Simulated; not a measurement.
A series of calculations on Ru

### Relaxation

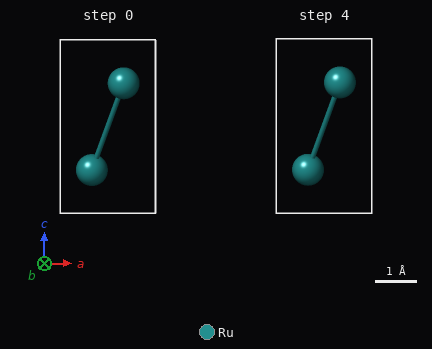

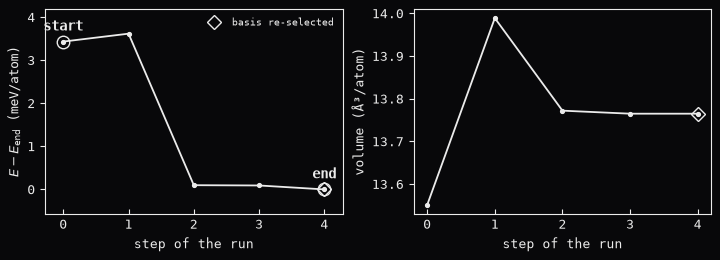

First and last geometry of a relaxation of crystalline Ru (set up in P6_3/mmc), with the history of the run. The picture is a ball-and-stick view of the cell of the calculation, seen along the b axis.

Method: DFT PBE, scalar-relativistic, plane waves, PAW.

Input file:
```yaml
crystal:
  lattice:
    - [2.7078263433, 0.0, 0.0]
    - [-1.3539131716, 2.3450464023, 0.0]
    - [0.0, 0.0, 4.26810178]
  atoms:
    - { symbol: Ru, position: [0.33333333, 0.66666667, 0.25] }
    - { symbol: Ru, position: [0.66666667, 0.33333333, 0.75] }
basis:
  ecutwfc: 420
kpoints:
  mp_grid: { grid: [18, 18, 10] }
hamiltonian:
  xc: pbe
scf:
  occupations: { method: gaussian, width: 0.1 }
output:
  forces: true
  stress: true
  eigenvalues: true
relax:
  adjacent_minimum: "off"
  f_tol: 0.005
  max_steps: 80
  cell: { stress_tol: 0.05 }
```

Run as
```bash
dft run input.yaml --threads 1 --pin off --max-ram 2560MiB --backend cpu --events-out ev --progress --plain --runs-dir out
```

Did the run converge, and what did it change?

It converged. The atoms keep their places relative to the cell (all moves are under 0.005 Å). The volume changes by +1.6 %, with a = b 2.708 → 2.720 Å (+0.4 %), c 4.268 → 4.297 Å (+0.7 %). Some distances before and after: Ru1–Ru2 2.645 → 2.661 Å, Ru1–Ru1 2.708 → 2.720 Å. The space group stays P6_3/mmc (No. 194). Over 3 accepted moves (4 points after the start) the energy falls by 3.4 meV per atom. All forces vanish by symmetry, so only the cell relaxes. The pressure goes from 5.11 to −0.01 GPa. At 1 point the geometry stayed and the basis and grid were re-selected for the new cell (energy shift of 0.1 meV per atom at most each time).

### A change

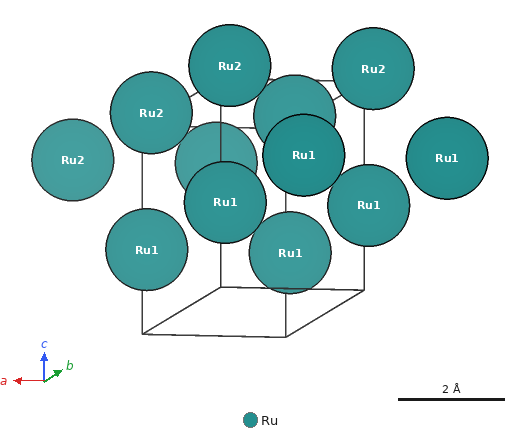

This is solid Ru (set up in P6_3/mmc). Style: spheres-only. Shown: the cell of the calculation, repeated 2 × 3 × 1 with one cell outlined, from a free direction.

Computed with an electronic-structure code, DFT PBE, scalar-relativistic, plane waves, PAW. (plane-wave cutoff 420 eV; k-point mesh 24 × 24 × 12; occupations gaussian; smearing width 0.1 eV; no spin polarisation)

The variant: Biaxial strain in the a–b plane, −2.0 %, is applied. The c axis and the atoms are relaxed.

The input:
```yaml
crystal:
  lattice:
    - [2.6655968042, 0.0, 0.0]
    - [-1.3327984021, 2.3084745486, 0.0]
    - [0.0, 0.0, 4.3483320165]
  atoms:
    - { symbol: Ru, position: [0.3333333333, 0.6666666667, 0.25] }
    - { symbol: Ru, position: [0.6666666667, 0.3333333333, 0.75] }
basis:
  ecutwfc: 420
kpoints:
  mp_grid: { grid: [24, 24, 12] }
hamiltonian:
  xc: pbe
scf:
  occupations: { method: gaussian, width: 0.1 }
output:
  forces: true
  stress: true
  eigenvalues: true
relax:
  adjacent_minimum: "off"
  f_tol: 0.008
  max_steps: 40
  cell: { stress_tol: 0.015, fix: [a, b, gamma] }
```

Launched with:
```bash
dft run input.yaml --threads 1 --pin off --max-ram 2560MiB --backend cpu --events-out ev --progress --plain --runs-dir out
```

### What does the calculation give for the changed structure?

The energy rises by 25.5 meV per atom. The pressure goes from 0.0 to 10.1 GPa. The principal stresses (compression positive) are 0.0 GPa along c and 15.1 GPa across it. The volume changes by −3.0 %, with a = b 2.720 → 2.666 Å (−2.0 %), c 4.297 → 4.341 Å (+1.0 %). No atom moves by more than 0.005 Å relative to the cell. Near-neighbour distances before and after: Ru–Ru 2.720 → 2.666 Å. The space group stays P6_3/mmc (No. 194).

The changed structure in the same view:

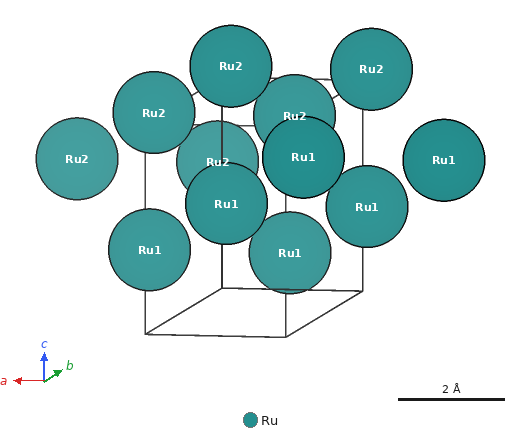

### Series

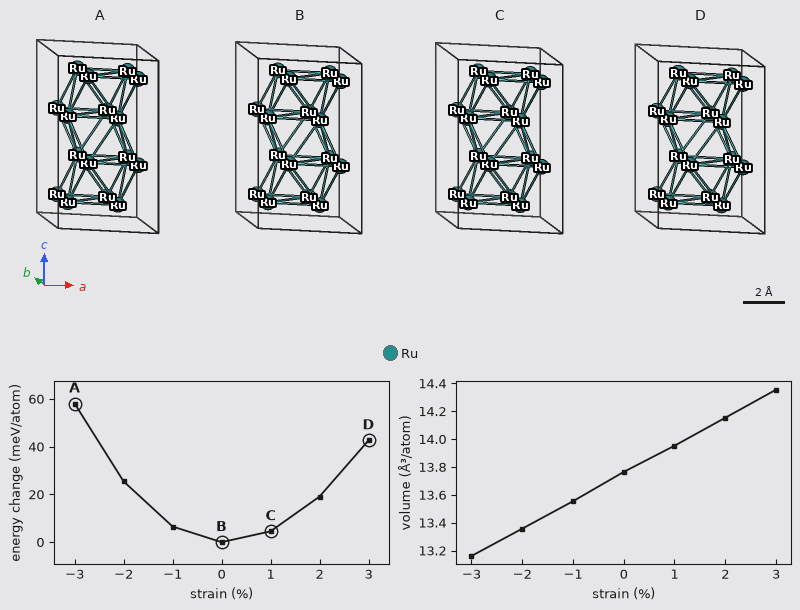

Members of a series of calculations on a crystal of Ru (set up in P6_3/mmc), marked on the first curve. A ball-and-stick model of the cell of the calculation, repeated to show the pattern, seen slightly off an axis.

All numbers below come from DFT PBE, scalar-relativistic, plane waves, PAW. Settings: plane-wave cutoff 420 eV; k-point mesh 24 × 24 × 12; occupations gaussian; smearing width 0.1 eV; no spin polarisation.

Describe the series.

Answer. Biaxial strain in the a–b plane, c and atoms relaxed. A (strain −3.0 %): energy change 58.1 meV/atom, volume 13.16 Å³ per atom. B (strain 0.0 %): energy change 0.0 meV/atom, volume 13.77 Å³ per atom. C (strain 1.0 %): energy change 4.5 meV/atom, volume 13.95 Å³ per atom. D (strain 3.0 %): energy change 42.6 meV/atom, volume 14.36 Å³ per atom. The rest compares A with D. The drawn cell changes as follows: a = b 5.277 → 5.603 Å (+6.2 %), c 8.733 → 8.448 Å (−3.3 %); the volume changes by +9.1 %. Some distances before and after: Ru–Ru 2.638 → 2.802 Å.

Wall time of the runs with 2 atoms in the input, where recorded: PBE single point, 8 s; PBE cell relaxation (7 runs), 29 to 44 s each. They ran on one thread of Arm Neoverse V2 or Intel Xeon Platinum 8488C (Sapphire Rapids). This isn't a like-for-like benchmark. The hosts were shared, and the program was a development build.
